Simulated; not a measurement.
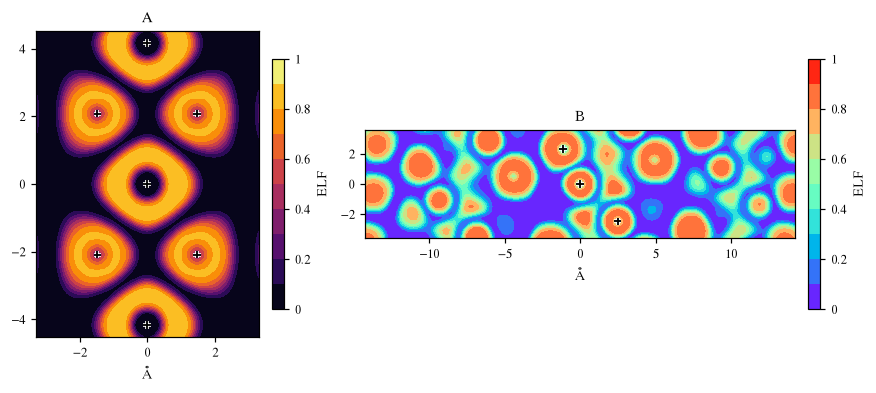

The electron localisation function of 2 systems, each on a plane through atoms (crosses mark nuclei in the plane).

All numbers below come from DFT r2SCAN, scalar-relativistic, plane waves, PAW.

System 1: BaF2, the (101) plane of the conventional cell. Space group Fm-3m; changed on purpose from its base cell (strain -0.050 along x and y, -0.050 along z, atoms carried along); computed pressure about 13 GPa in this cell.

```
CELL_PARAMETERS angstrom
5.89009 0.00000 0.00000
0.00000 5.89009 0.00000
0.00000 0.00000 5.89009
ATOMIC_POSITIONS crystal
Ba 0.00000 0.00000 0.00000
Ba 0.50000 0.50000 0.00000
Ba 0.50000 0.00000 0.50000
Ba 0.00000 0.50000 0.50000
F 0.25000 0.25000 0.25000
F 0.75000 0.75000 0.25000
F 0.75000 0.25000 0.75000
F 0.25000 0.75000 0.75000
F 0.75000 0.25000 0.25000
F 0.25000 0.75000 0.25000
F 0.25000 0.25000 0.75000
F 0.75000 0.75000 0.75000
```

System 2: YCl, the (111) plane of the conventional cell. Space group R3m; changed on purpose from its base cell (all Y atoms moved +0.312 Å, as atom 1 along Cartesian [0 0 1]); not relaxed (largest force 1.8 eV/Å); computed pressure about 3 GPa in this cell.

```
Y Cl
1.0
     3.75230    0.00000    0.00000
    -1.87615    3.24959    0.00000
     0.00000    0.00000   27.52500
Y Cl
6 6
Direct
  0.00000 0.00000 0.22818
  0.66667 0.33333 0.56152
  0.33333 0.66667 0.89485
  0.66667 0.33333 0.12786
  0.33333 0.66667 0.46119
  0.00000 0.00000 0.79452
  0.33333 0.66667 0.05497
  0.00000 0.00000 0.38830
  0.66667 0.33333 0.72163
  0.33333 0.66667 0.27837
  0.00000 0.00000 0.61170
  0.66667 0.33333 0.94503
```

Q: Which map belongs to which system?

A: Panel A is system 1, BaF2: the plane holds Ba and F. Ba–F (2.55 Å): the ELF is about 0.20 at the midpoint and 0.10 at its lowest between the atoms; a closed-shell, largely ionic contact. Panel B is system 2, YCl: the plane holds Y and Cl. Y–Cl (2.57 Å): the ELF peaks at about 0.85 in the valence shell of Cl, 0.7 Å from its nucleus, and is about 0.20 at the midpoint (no localised pair shows between them).

Timing: of two timed runs behind this (r2SCAN single point; inputs of 3 to 4 atoms), the shorter took 3.5 s of wall time and the longer 2.8 min, on one thread of Arm Neoverse V1. Launch command: `dft run input.yaml --threads 1 --pin off --max-ram 2560MiB --backend cpu --events-out ev --progress --plain --runs-dir out`. The hosts were shared, so the times are rough. The program was a development build.
